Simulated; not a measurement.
# Zn15FeSe16: single-point calculation (part 1 of 2)

System: Zn15FeSe16 (defect cell, 32 atoms in the cell).
Method: DFT, PBE, plane waves, PAW, spin-polarised.

The structure derives from a Materials Project entry. Some settings of this run were made unusual or wrong on purpose.

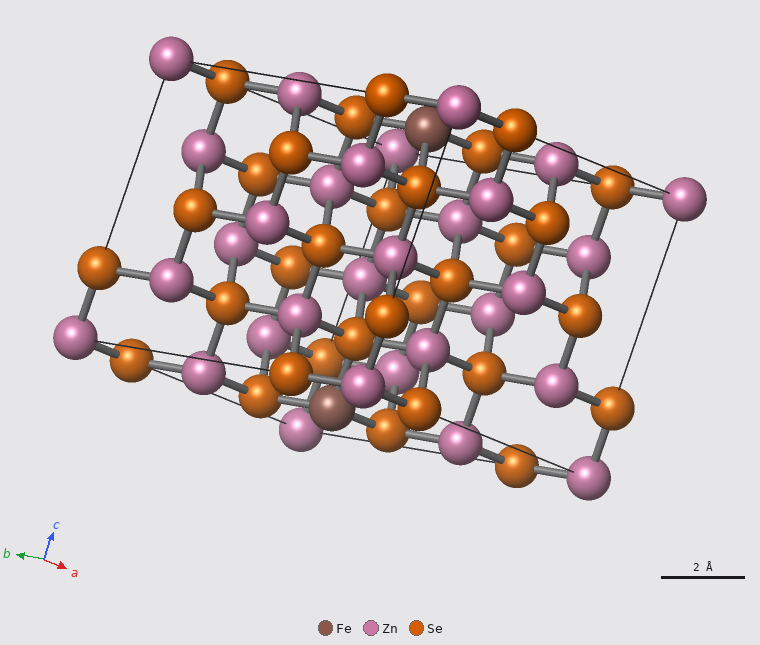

The input geometry (ball-and-stick view of the cell of the calculation, seen at an oblique angle). An atom can appear more than once, as a periodic image.

The input:
```yaml
crystal:
  lattice:
    - [4.58540894, 4.58540894, -4.58540894]
    - [-4.58540894, 4.58540894, 4.58540894]
    - [4.58540894, -4.58540894, 4.58540894]
  atoms:
    - { symbol: Fe, position: [0.5004486963, 0.4996617009, 0.0001168559], spin: 2.0 }
    - { symbol: Zn, position: [0.2512591639, 0.4999424035, 0.2496500763] }
    - { symbol: Zn, position: [0.0005757883, 0.4998630116, 0.5001945402] }
    - { symbol: Zn, position: [0.5003204407, 0.7503842071, 0.7504134146] }
    - { symbol: Zn, position: [0.7500721847, 0.4999853952, 0.7509258739] }
    - { symbol: Zn, position: [0.2508358184, 0.7504056504, -0.000114586] }
    - { symbol: Zn, position: [0.0008618125, 0.7495907617, 0.250143358] }
    - { symbol: Zn, position: [0.5005260406, -0.0001454021, 0.5001952957] }
    - { symbol: Zn, position: [0.7505889803, 0.7495941602, 0.5004712816] }
    - { symbol: Zn, position: [0.2511374731, 0.001105215, 0.7507006751] }
    - { symbol: Zn, position: [0.0005930073, -9.71036e-05, 0.0001679722] }
    - { symbol: Zn, position: [0.5009605038, 0.2503765949, 0.2509709452] }
    - { symbol: Zn, position: [0.7498190245, -0.0014033246, 0.249383755] }
    - { symbol: Zn, position: [0.2499680778, 0.2496666743, 0.4998770288] }
    - { symbol: Zn, position: [0.0002112493, 0.2496229258, 0.7494910551] }
    - { symbol: Zn, position: [0.7514136538, 0.2505105585, 0.0005995779] }
    - { symbol: Se, position: [0.4991081323, 0.7463949397, 0.9987048031] }
    - { symbol: Se, position: [0.2508961448, 0.7498697754, 0.249941615] }
    - { symbol: Se, position: [0.0012349002, 0.7506184726, 0.5008549753] }
    - { symbol: Se, position: [0.5007879813, 1.000566967, 0.7504507003] }
    - { symbol: Se, position: [0.750409166, 0.7499129182, 0.7505518346] }
    - { symbol: Se, position: [0.2507910413, 1.0005239479, 1.0003397716] }
    - { symbol: Se, position: [0.0001747451, -0.0005857664, 0.2497918316] }
    - { symbol: Se, position: [0.5004389592, 0.249951616, 0.5006527849] }
    - { symbol: Se, position: [0.7501711419, -0.0006131651, 0.499772074] }
    - { symbol: Se, position: [0.2523780518, 0.2532278251, 0.751981524] }
    - { symbol: Se, position: [0.0010283104, 0.249986128, 4.97013e-05] }
    - { symbol: Se, position: [0.502089719, 0.4999630154, 0.248331934] }
    - { symbol: Se, position: [0.7504880287, 0.249159903, 0.2500687877] }
    - { symbol: Se, position: [0.2506931879, 0.4999842535, 0.4995362773] }
    - { symbol: Se, position: [-4.14793e-05, 0.5000346329, 0.7503601479] }
    - { symbol: Se, position: [0.7486474318, 0.4999794683, 0.0016822473] }
  host:
    lattice:
      - [0.0, 2.865880588, 2.865880588]
      - [2.865880588, 0.0, 2.865880588]
      - [2.865880588, 2.865880588, 0.0]
    atoms:
      - { symbol: Zn, position: [0.0, 0.0, 0.0] }
      - { symbol: Se, position: [0.75, 0.75, 0.75] }
basis:
  ecutwfc: 420
  xc_grid: 2
kpoints:
  mp_grid: { grid: [2, 2, 2], shift: [0.5, 0.5, 0.5] }
hamiltonian:
  xc: pbe
scf:
  occupations: { method: gaussian, width: 0.01 }
  max_iter: 60
output:
  forces: true
  eigenvalues: true
magnetization:
  spin_polarized: true
```

Run on 4 threads of Arm Neoverse V2, 24 GiB of memory available, shared host.

Run as:
```bash
dft run input.yaml --threads 4 --pin off --max-ram 10240MiB --backend cpu --events-out ev --progress --plain --runs-dir out
```

What the program printed:
```
Engine: dft, aarch64-unknown-linux-gnu
Pseudopotentials: kind: paw
Pseudopotential: Fe, paw, valence charge 16, recommended cutoff 420 eV (normal), Fe.paw
Pseudopotential: Zn, paw, valence charge 12, recommended cutoff 420 eV (normal), Zn.paw
Pseudopotential: Se, paw, valence charge 16, recommended cutoff 420 eV (normal), Se.paw
Functional definition: PBE
  parameter kappa = 0.804
  parameter beta = 0.06672455060314922
  exchange = pbe_x(kappa = kappa, mu = beta*pi^2/3)
  correlation = pbe_c(beta = beta)
Crystal: 32 atoms, lattice volume = 385.651 Å³
Basis set: ecut = 420 eV, 7635 PW (Γ), exchange–correlation on 108×108×108 points (8 copies of the dense FFT grid, shifted against one another)
Bands: 273, of which v1, the nominal top of the filled ones, is band 226 counted from 1 (225 counted from 0)
Symmetry: 1 space group operations
Space group: P1 (ITA 1), of the structure as read, at distance tolerance 7.3e-5 Å
Magnetic group: BNS 1.1 (UNI 1), of the structure as read, at distance tolerance 7.3e-5 Å
k-points: 4 of 8 (time reversal used)
Non-local potential: Fe, projectors of the file, l = 0: 3, l = 1: 2, l = 2: 3, l = 3: 1
Non-local potential: Zn, projectors of the file, l = 0: 2, l = 1: 2, l = 2: 3, l = 3: 1
Non-local potential: Se, projectors of the file, l = 0: 2, l = 1: 2, l = 2: 3, l = 3: 1
PAW form: soft (Blöchl's): semilocal exchange-correlation on the pseudo side does not see the compensation charge
PAW one-centre angular grid: Fe, 590 points (default); XC on 64 Gauss nodes
PAW one-centre angular grid: Zn, 590 points (default); XC on 64 Gauss nodes
PAW one-centre angular grid: Se, 590 points (default); XC on 64 Gauss nodes
Initial density: superposition of atomic densities (chi_scale 0.1, normalization cell, long waves kept (reshape's long-wave potential 0.08 eV rms))
Starting moments: Σ|m| = 2 μB on 1 of 32 sites
Initial wavefunctions: pseudopotential atomic-orbital guess
Functional: x = pbe(κ = 0.804, μ = 0.2195149727645171), c = pbe(β = 0.06672455060314922)
iter 1 solved again at ethr=1.79e-3 eV; its pass at ethr=3.10e-3 eV (dr2=8.10e0 eV) is discarded
SCF iter   1: F=—  HF=-141684.930401 eV  |F-HF|=—  |Δ(HF+E_count)|=         —  Δρ=3.10e-2 (↑3.10e-2 ↓3.02e-2)  dr2=8.12e0  dr2_m=2.61e-1  M=3.500 μB ∫|m|=3.517 μB  β_m=0.30  ethr=1.79e-3  ⟨swp⟩=1.1  Hψ=11744  notcnv=0
Mixer restart at iter 1: flushing history
preconditioner: auto → Kerker (q_TF=auto, 2.801 Å⁻¹)  [metal: Δε(μ)=0.000 eV  Ē_g=15.160 eV  σ=0.010 eV  W_gap=0.02  n_scr=140 (ndim 8)  ℏωp=31.9 eV  f_vac=0.000  D(μ)=28.20/eV (n_scr^D=320)]
spin=Collinear: Kerker preconditioning applied to the charge; magnetization (m = ρ↑ − ρ↓) channel mixes plain (no charge-response kernel on spin).
SCF iter   2: F=—  HF=-141684.511339 eV  |F-HF|=—  |Δ(HF+E_count)|=   4.19e-1  Δρ=2.62e-2 (↑2.17e-2 ↓2.62e-2)  dr2=5.43e0  dr2_m=2.33e-1  M=2.500 μB ∫|m|=2.519 μB  β_m=0.50  ethr=1.79e-3  ⟨swp⟩=3.0  Hψ=2602  notcnv=0
preconditioner: auto → Resta (q_TF=auto, 2.801 Å⁻¹)  ε∞=5.6  [insulator: Δε(μ)=0.119 eV  Ē_g=14.937 eV  σ=0.010 eV  W_gap=0.64  n_scr=140 (ndim 8)  ℏωp=31.9 eV  f_vac=0.000  D(μ)=38.28/eV (n_scr^D=530)  ε∞_Penn≈5.6]
spin=Collinear: Resta preconditioning applied to the charge; magnetization (m = ρ↑ − ρ↓) channel mixes plain (no charge-response kernel on spin).
SCF iter   3: F=—  HF=-141686.502463 eV  |F-HF|=—  |Δ(HF+E_count)|=    1.99e0  Δρ=1.93e-2 (↑1.58e-2 ↓1.93e-2)  dr2=2.17e0  dr2_m=4.62e-1  M=2.000 μB ∫|m|=2.029 μB  β_m=0.75  ethr=1.20e-3  ⟨swp⟩=3.9  Hψ=4734  notcnv=0
SCF iter   4: F=—  HF=-141687.520813 eV  |F-HF|=—  |Δ(HF+E_count)|=    1.02e0  Δρ=1.56e-2 (↑1.28e-2 ↓1.56e-2)  dr2=2.85e0  dr2_m=1.32e-2  M=2.000 μB ∫|m|=2.029 μB  β_m=0.58  ethr=4.81e-4  ⟨swp⟩=3.0  Hψ=4396  notcnv=0  defer=333
SCF iter   5: F=—  HF=-141687.346922 eV  |F-HF|=—  |Δ(HF+E_count)|=   1.74e-1  Δρ=3.32e-3 (↑3.32e-3 ↓2.42e-3)  dr2=5.27e-2  dr2_m=6.00e-3  M=2.000 μB ∫|m|=2.031 μB  β_m=0.55  ethr=4.81e-4  ⟨swp⟩=4.2  Hψ=4092  notcnv=0  defer=333
SCF iter   6: F=—  HF=-141687.342414 eV  |F-HF|=—  |Δ(HF+E_count)|=   4.51e-3  Δρ=1.79e-3 (↑1.79e-3 ↓9.37e-4)  dr2=1.38e-2  dr2_m=1.87e-3  M=2.000 μB ∫|m|=2.031 μB  β_m=0.65  ethr=1.17e-5  ⟨swp⟩=3.5  Hψ=4407  notcnv=0  defer=333
SCF iter   7: F=—  HF=-141687.347759 eV  |F-HF|=—  |Δ(HF+E_count)|=   5.34e-3  Δρ=1.21e-3 (↑1.16e-3 ↓1.21e-3)  dr2=1.82e-2  dr2_m=1.30e-4  M=2.000 μB ∫|m|=2.031 μB  β_m=0.74  ethr=3.06e-6  ⟨swp⟩=3.1  Hψ=4279  notcnv=0  defer=333
SCF iter   8: F=—  HF=-141687.351204 eV  |F-HF|=—  |Δ(HF+E_count)|=   3.45e-3  Δρ=4.53e-4 (↑1.66e-4 ↓4.53e-4)  dr2=1.36e-3  dr2_m=1.28e-4  M=2.000 μB ∫|m|=2.031 μB  β_m=0.78  ethr=3.06e-6  ⟨swp⟩=2.6  Hψ=4053  notcnv=0  defer=333
SCF iter   9: F=—  HF=-141687.351450 eV  |F-HF|=—  |Δ(HF+E_count)|=   2.45e-4  Δρ=2.36e-4 (↑2.36e-4 ↓9.62e-5)  dr2=1.79e-4  dr2_m=6.06e-5  M=2.000 μB ∫|m|=2.031 μB  β_m=0.84  ethr=3.00e-7  ⟨swp⟩=3.5  Hψ=4060  notcnv=0  defer=333
SCF iter  10: F=—  HF=-141687.351475 eV  |F-HF|=—  |Δ(HF+E_count)|=   2.52e-5  Δρ=1.46e-4 (↑1.46e-4 ↓8.86e-5)  dr2=9.79e-5  dr2_m=1.68e-5  M=2.000 μB ∫|m|=2.031 μB  β_m=0.74  ethr=3.95e-8  ⟨swp⟩=3.2  Hψ=3949  notcnv=0  defer=333
SCF iter  11: F=—  HF=-141687.351449 eV  |F-HF|=—  |Δ(HF+E_count)|=   2.64e-5  Δρ=4.14e-5 (↑2.61e-5 ↓4.14e-5)  dr2=1.77e-5  dr2_m=4.09e-7  M=2.000 μB ∫|m|=2.031 μB  β_m=0.70  ethr=2.17e-8  ⟨swp⟩=2.6  Hψ=4052  notcnv=0  defer=333
SCF iter  12: F=—  HF=-141687.351451 eV  |F-HF|=—  |Δ(HF+E_count)|=   2.04e-6  Δρ=2.53e-5 (↑1.95e-5 ↓2.53e-5)  dr2=7.70e-6  dr2_m=6.92e-8  M=2.000 μB ∫|m|=2.031 μB  β_m=0.72  ethr=3.92e-9  ⟨swp⟩=2.2  Hψ=3627  notcnv=0  defer=333
SCF iter  13: F=—  HF=-141687.351451 eV  |F-HF|=—  |Δ(HF+E_count)|=   4.58e-7  Δρ=4.22e-6 (↑4.22e-6 ↓3.53e-6)  dr2=8.75e-8  dr2_m=1.23e-8  M=2.000 μB ∫|m|=2.031 μB  β_m=0.83  ethr=1.70e-9  ⟨swp⟩=2.2  Hψ=3995  notcnv=0  defer=333
SCF iter  14: F=—  HF=-141687.351451 eV  |F-HF|=—  |Δ(HF+E_count)|=   6.06e-8  Δρ=3.57e-6 (↑3.57e-6 ↓3.24e-6)  dr2=1.56e-7  dr2_m=3.94e-9  M=2.000 μB ∫|m|=2.031 μB  β_m=0.83  ethr=1.94e-11  ⟨swp⟩=3.8  Hψ=4983  notcnv=0  defer=333
SCF iter  15: F=—  HF=-141687.351451 eV  |F-HF|=—  |Δ(HF+E_count)|=   6.46e-9  Δρ=2.03e-6 (↑2.03e-6 ↓1.59e-6)  dr2=3.37e-8  dr2_m=2.58e-9  M=2.000 μB ∫|m|=2.031 μB  β_m=0.79  ethr=1.94e-11  ⟨swp⟩=2.0  Hψ=3993  notcnv=0  defer=333
SCF iter  16: F=—  HF=-141687.351451 eV  |F-HF|=—  |Δ(HF+E_count)|=   6.40e-9  Δρ=2.91e-6 (↑2.91e-6 ↓2.05e-6)  dr2=7.13e-8  dr2_m=5.01e-9  M=2.000 μB ∫|m|=2.031 μB  β_m=0.90  ethr=7.46e-12  ⟨swp⟩=11.2  Hψ=14506  notcnv=0
SCF iter  17: F=-141687.351451 eV  HF=-141687.351451 eV  |F-HF|=6.23e-9  |Δ(HF+E_count)|=  9.31e-10  Δρ=1.56e-6 (↑1.56e-6 ↓3.31e-7)  dr2=4.43e-9  dr2_m=2.21e-9  M=2.000 μB ∫|m|=2.031 μB  ethr=7.46e-12  ⟨swp⟩=6.0  Hψ=7709  notcnv=0
SCF 1 converged in 17 iterations: F = -141687.351451 eV  dr2 = 4.43e-9
  greatest PAW one-centre occupation: 1.005 electrons in one spin orbital (limit 2), on the Fe atom at site 0 (counted from 0), in its partial waves of l = 1
```

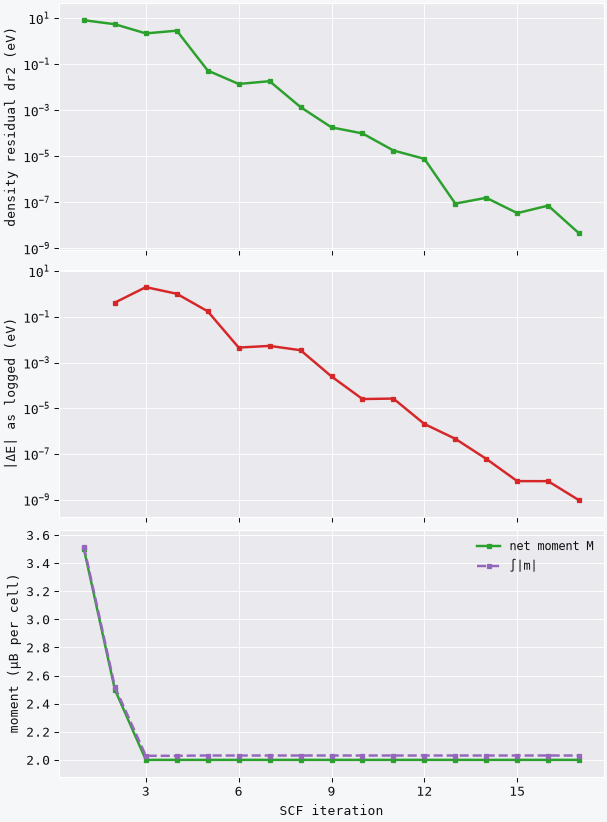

Convergence of the self-consistent field: density residual dr2, size of the energy change and magnetic moment against the SCF iteration. The residual comes down, with one marked jump up, by a factor of about 2, at step 16. The net moment goes from 3.5 to 2.0 μB per cell.

```
SCF converged after 17 iterations
Magnetization: 2.0000 μB (227.0000 up, 225.0000 down)
Absolute magnetization: 2.0268 μB (∫|ρ↑−ρ↓|, with the PAW one-centre terms)
Spin contamination: 0.0299 ħ² per cell (⟨S²⟩ above its minimum at these occupations)
Per-site moments (μB) at R_I (Å): [(0.9206666854501978, 0.8110141561882271), (0.009915746505016525, 0.8188050705210124), (0.002943289029248651, 0.820009520157232), (0.01055769767524681, 0.8190840124923374), (0.00991638413804986, 0.8188406147286152), (0.01048052566518444, 0.8189769904404356), (0.01058353764093538, 0.819064492174522), (0.003313829718312896, 0.8188103981178713), (0.010532827767129332, 0.819148663415039), (0.009891226521284248, 0.818752439656531), (0.003255317815364701, 0.8187947143713773), (0.010563283576459788, 0.8190280350725565), (0.009885241687594162, 0.8188652400125039), (0.010538323842818581, 0.8191793489348714), (0.010587747406202106, 0.8190313062378869), (0.010488916543797766, 0.8189478177099825), (0.028428430515713372, 0.811350154636572), (0.006638608970680369, 0.8188773790578046), (0.006366620686051417, 0.8192942264596091), (0.006600575210927018, 0.818752439656531), (0.0065363895358706, 0.8188074583143117), (0.006473045199380779, 0.8188201339056934), (0.006542136649564245, 0.8187947143713773), (0.006633731127449676, 0.8189502172696359), (0.006651200778235955, 0.8188468434787631), (0.028522116450495686, 0.8110141561882271), (0.006493213635540631, 0.8188050705210124), (0.028525658475496443, 0.8110800633371104), (0.006336445295513862, 0.8194045903342543), (0.006376386524954251, 0.8192369417110072), (0.00636626183436267, 0.8192290698270518), (0.028485940585745318, 0.8110897642990849)]
Free energy (F): -141687.351451 eV
Harris-Foulkes:  -141687.351451 eV  (|F-HF|=6.23e-9)
Internal energy: -141687.349496 eV  (E = F + TS)
E sigma→0 (E₀):  -141687.350473 eV
Entropy (-TS):   -0.001955 eV (-0.061 meV/atom)
Fermi energy:    19.213474 eV
--- Per-component energies (eV) ---
  E_band       = -2314.370812
  E_kinetic    = 4635.060282
  E_local      = -54841.710289  (includes V_loc(G=0)·N_el)
  E_nonlocal   = -182.386386
  E_hartree    = 26642.461603
  E_xc         = -4053.527763
  E_vxc        = -2779.081344  (∫ρ·V_xc dr)
  E_paw        = -59198.221334  (= ΣΔE_a)
  E_vpaw       = -2431.161685  (= ΣTr[D̂ρ^β])
  E_aug_tail   = -0.014868  (compensation charges beyond the density's cutoff)
  E_ewald      = -54689.010742
  E_smearing   = -0.001955  (= −TS)
  E_closure    = -0.000000  (closes the sum)
  Σ components = -141687.351451   (vs F -141687.351451, Δ=0.00e0)
```

The run behind this (32 atoms in its input) took 1.7 min of wall time on 4 threads of Arm Neoverse V2. The machine was shared, so the time is rough. The program was a development build.
